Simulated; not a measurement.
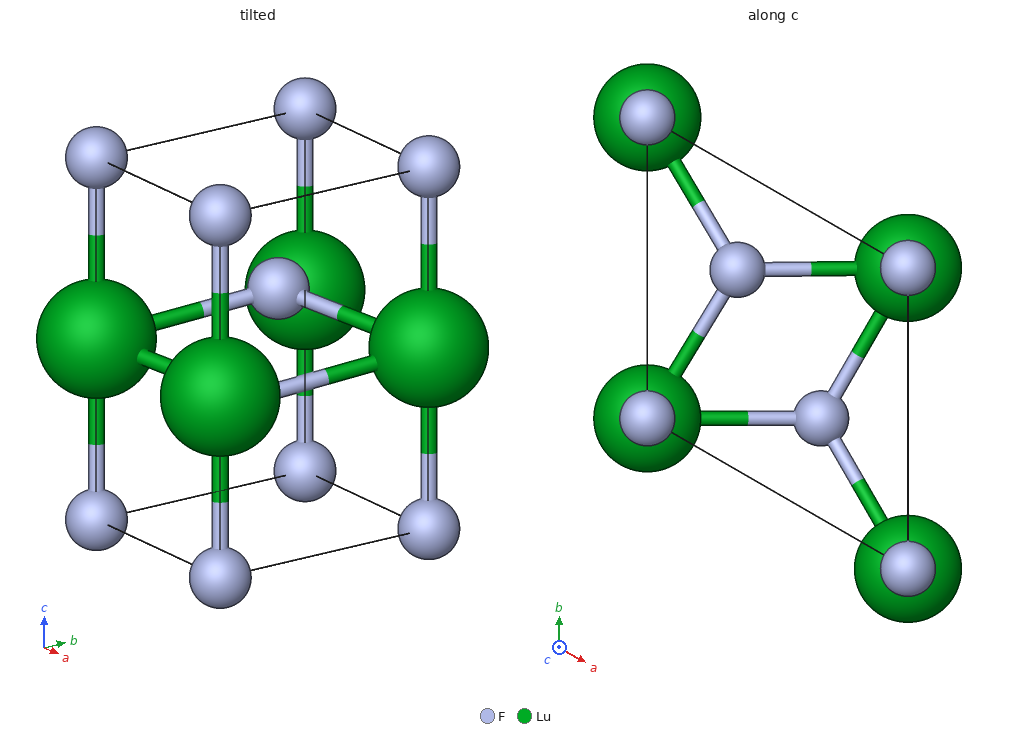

An orthographic ball-and-stick view of the structure, slightly off an axis and along the c axis. The edges of the unit cell are marked.

Cell parameters: a = 3.926 Å, b = 3.926 Å, c = 4.307 Å, α = 90.00°, β = 90.00°, γ = 120.00°.

### What is the chemical formula?

LuF$_{3}$. The cell holds 1 Lu, 3 F, counting shared atoms by their share.

### Describe the bonded network.

The bonds build a three-dimensional framework.

Origin of the cell: a structure listed in the Materials Project. The cell was then strained or its atoms displaced on purpose. It was run through an electronic-structure code as a DFT input.

Timing: the PBE single point with spin-orbit coupling behind this (4 atoms in its input) needed 67 s (wall time) on 4 threads of Arm Neoverse V2, with a peak memory of 1.3 GiB. The host was shared, and the program was a development build.
